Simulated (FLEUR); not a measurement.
System: Si, space group I4_1/amd (No. 141).

The given structure:
```cif
data_structure
_symmetry_space_group_name_H-M 'P 1'
_symmetry_Int_Tables_number 1
_cell_length_a 3.6075
_cell_length_b 3.6075
_cell_length_c 3.6075
_cell_angle_alpha 97.803
_cell_angle_beta 97.803
_cell_angle_gamma 136.757
_cell_volume 29.90
loop_
_atom_site_label
_atom_site_type_symbol
_atom_site_fract_x
_atom_site_fract_y
_atom_site_fract_z
_atom_site_occupancy
Si1 Si 0.50000 0.50000 0.00000 1
Si2 Si 0.25000 0.75000 0.50000 1
```

Method: all-electron LAPW DFT, no spin polarisation; energies at scaled volumes of the given cell, shape and fractions fixed, counted from the fit's minimum, third-order Birch-Murnaghan fit (FLEUR MaX-R8.1 (later development tree)). Level: LDA.

- k mesh: 11×11×11
- occupations: Fermi–Dirac
- smearing width: 0.05 eV
- potentials: all electron
- program settings: basis FLAPW, kmax 4.69 1/bohr

Predict the energy against volume. The volume takes the values 14.053, 14.352, 14.950, 15.548, 15.847 Å³/atom.

A third-order Birch–Murnaghan fit gives V0 = 14.82 Å³/atom, B0 = 117 GPa and B′ = 4.7. The energy is 16.21 meV/atom at volume 14.053 Å³/atom and 22.63 meV/atom at 15.847 Å³/atom; the lowest computed point is at volume 14.950 Å³/atom (0.37 meV/atom).

| volume (Å³/atom) | energy (meV/atom) |
| --- | --- |
| 14.053 | 16.21 |
| 14.352 | 5.85 |
| 14.950 | 0.37 |
| 15.548 | 11.75 |
| 15.847 | 22.63 |

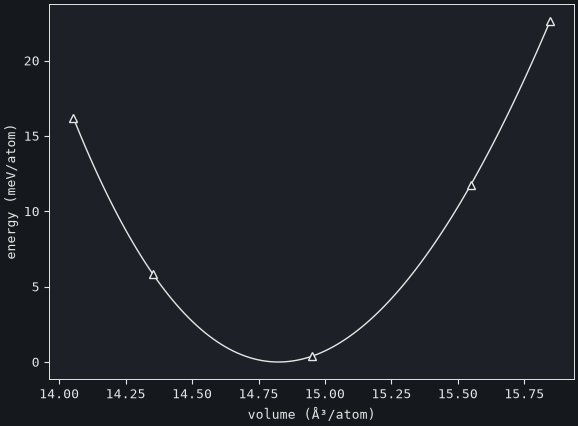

Note: the atomic fractions, and in a volume scan the shape, are frozen while scaling, which makes layered, chain and framework solids too stiff.
